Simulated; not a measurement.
# Calculations on CuPd

### Vibrations

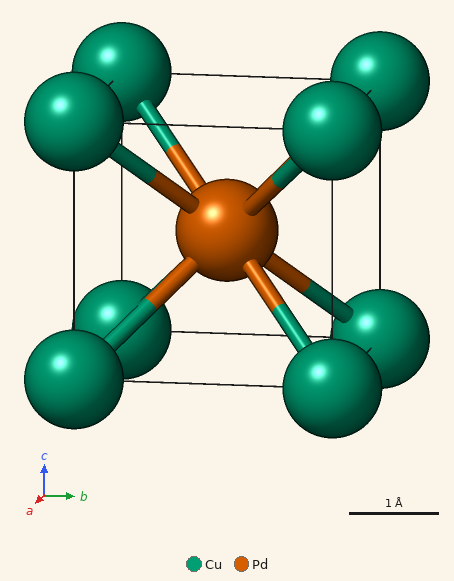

Normal modes of a crystal of CuPd, space group Pm-3m (No. 221), at the zone centre. Style: ball-and-stick. Shown: the cell of the calculation, slightly off an axis.

All numbers below come from DFT PBEsol, scalar-relativistic, plane waves, PAW. (plane-wave cutoff 420 eV; k-point mesh 14 × 14 × 14; occupations fermi dirac; smearing width 0.15 eV; no spin polarisation)

The frequencies depend somewhat on the k-mesh and the smearing.

Which optical modes does it have, at what frequencies, and is it stable there?

Answer. The calculation's cell holds 2 atoms, so there are 3 optical modes, in 1 level. The optical modes span T₁u. No level is unstable.

```
level  symmetry  frequency (cm⁻¹)         activity
    1       T₁u               224  infrared-active
```

In this calculation the crystal has no gap, so free carriers would screen its infrared response.

The modes drawn as arrows (one member of each degenerate set):

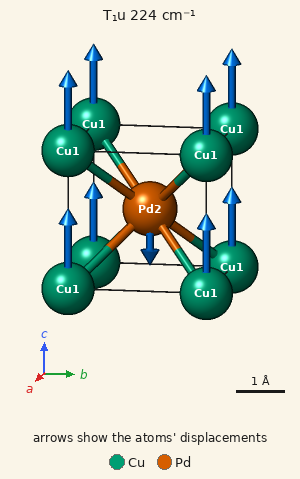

### One mode

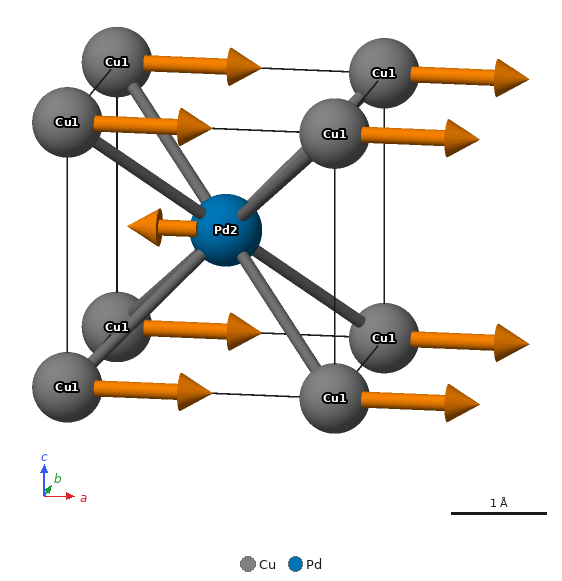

One vibrational mode of a crystal of CuPd relaxed at 25 GPa at the zone centre. The orange arrows give the relative displacements of the atoms. Style: ball-and-stick. Shown: the cell of the calculation, slightly off an axis.

Level of theory: DFT PBEsol, scalar-relativistic, plane waves, PAW. Settings: plane-wave cutoff 420 eV; k-point mesh 14 × 14 × 14; occupations fermi dirac; smearing width 0.15 eV; target pressure 25 GPa; no spin polarisation.

The frequencies depend somewhat on the k-mesh and the smearing.

### Describe the mode and give its frequency.

This is the T₁u mode (triply degenerate; one member of the set is drawn) at 34.3 meV, the only optical level, infrared-active by symmetry. The Cu sublattice moves against the Pd sublattice, along a; the kinetic energy is shared as Cu 63 %, Pd 37 %. In this calculation the crystal has no gap, so free carriers would screen its infrared response.

### One mode

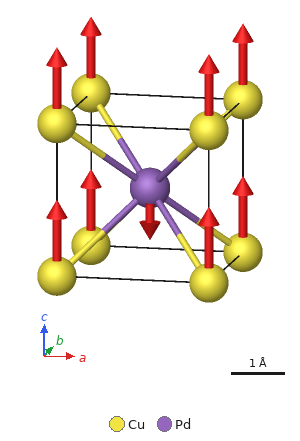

One vibrational mode of crystalline CuPd at 0.98 times its rest volume at the zone centre. The red arrows give the relative displacements of the atoms. A ball-and-stick model of the cell of the calculation, seen slightly off an axis.

Theory: DFT PBEsol, scalar-relativistic, plane waves, PAW.

Input file:
```yaml
crystal:
  lattice:
    - [2.9425742095, 0.0, 0.0]
    - [0.0, 2.9425742095, 0.0]
    - [0.0, 0.0, 2.9425742095]
  atoms:
    - { symbol: Cu, position: [0.0, 0.0, 0.0] }
    - { symbol: Pd, position: [0.5, 0.5, 0.5] }
basis:
  ecutwfc: 420
kpoints:
  mp_grid: { grid: [14, 14, 14] }
hamiltonian:
  xc: pbesol
scf:
  occupations: { method: fermi_dirac, width: 0.15 }
output:
  eigenvalues: true
phonons:
  method: dfpt
  eigenvectors: true
```

Run as
```bash
dft run input.yaml --threads 1 --pin off --max-ram 3072MiB --backend cpu --events-out ev --progress --plain --runs-dir out
```

The frequencies depend somewhat on the k-mesh and the smearing.

What mode is this, and where does it lie in the spectrum?

Answer. This is the T₁u mode (triply degenerate; one member of the set is drawn) at 234 cm⁻¹, the only optical level, infrared-active by symmetry. The Cu sublattice moves against the Pd sublattice, along c; the kinetic energy is shared as Cu 63 %, Pd 37 %. In this calculation the crystal has no gap, so free carriers would screen its infrared response.

### Softest mode

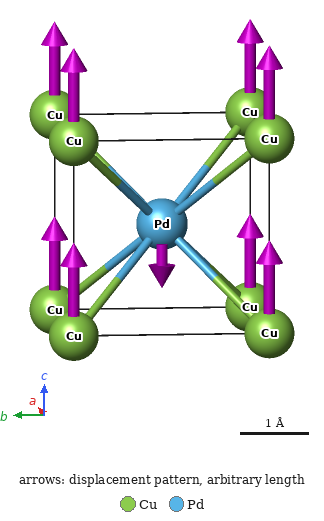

The lowest optical mode of a crystal of CuPd relaxed at 8 GPa, space group Pm-3m (No. 221), at the zone centre. The purple arrows give the relative displacements of the atoms. Style: ball-and-stick. Shown: the cell of the calculation, from a free direction.

Theory: DFT PBEsol, scalar-relativistic, plane waves, PAW. Settings: plane-wave cutoff 420 eV; k-point mesh 14 × 14 × 14; occupations fermi dirac; smearing width 0.15 eV; target pressure 8 GPa; no spin polarisation.

The frequencies depend somewhat on the k-mesh and the smearing.

Question: Is this crystal at a minimum with respect to the drawn distortion?

Answer: Yes: this softest mode has a real frequency, and so have all others here. That speaks for this wave vector alone: the rest of the zone isn't judged here. This is the T₁u mode (triply degenerate; one member of the set is drawn) at 7.30 THz, the only optical level, infrared-active by symmetry. The Cu sublattice moves against the Pd sublattice, along c; the kinetic energy is shared as Cu 63 %, Pd 37 %. In this calculation the crystal has no gap, so free carriers would screen its infrared response.

### Softest mode

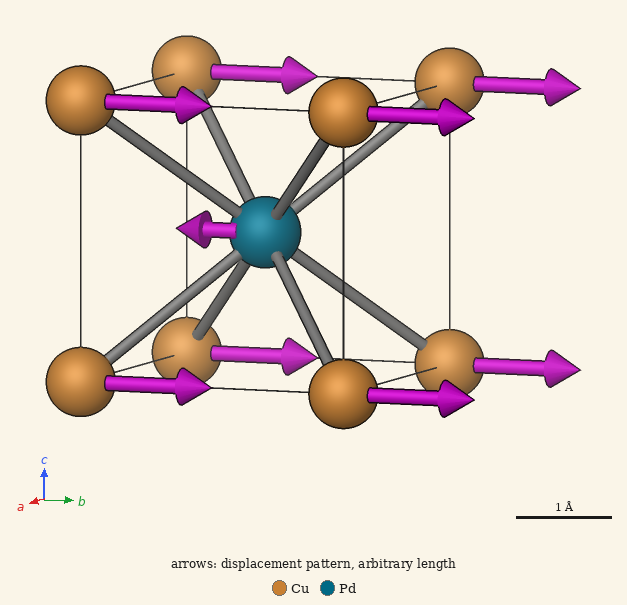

The lowest optical mode of crystalline CuPd at 1.02 times its rest volume, space group Pm-3m (No. 221), at the zone centre. Displacements are drawn as purple arrows; their common scale and sign are arbitrary. Style: ball-and-stick. Shown: the cell of the calculation, slightly off an axis.

These are results of DFT PBEsol, scalar-relativistic, plane waves, PAW, not measurements.

Input
```yaml
crystal:
  lattice:
    - [2.9820765635, 0.0, 0.0]
    - [0.0, 2.9820765635, 0.0]
    - [0.0, 0.0, 2.9820765635]
  atoms:
    - { symbol: Cu, position: [0.0, 0.0, 0.0] }
    - { symbol: Pd, position: [0.5, 0.5, 0.5] }
basis:
  ecutwfc: 420
kpoints:
  mp_grid: { grid: [14, 14, 14] }
hamiltonian:
  xc: pbesol
scf:
  occupations: { method: fermi_dirac, width: 0.15 }
output:
  eigenvalues: true
phonons:
  method: dfpt
  eigenvectors: true
```

Command:
```bash
dft run input.yaml --threads 1 --pin off --max-ram 3072MiB --backend cpu --events-out ev --progress --plain --runs-dir out
```

The frequencies depend somewhat on the k-mesh and the smearing.

**Is this crystal at a minimum with respect to the drawn distortion?**

Yes: this softest mode has a real frequency, and so have all others here. That speaks for this wave vector alone: the rest of the zone isn't judged here. This is the T₁u mode (triply degenerate; one member of the set is drawn) at 26.6 meV, the only optical level, infrared-active by symmetry. The Cu sublattice moves against the Pd sublattice, along b; the kinetic energy is shared as Cu 63 %, Pd 37 %. In this calculation the crystal has no gap, so free carriers would screen its infrared response.

Run times: 5 timed runs behind this (PBEsol phonon) took 43 to 47 s of wall time each (median 47 s), on one thread of Arm Neoverse V1. The hosts were shared, and the program was a development build.
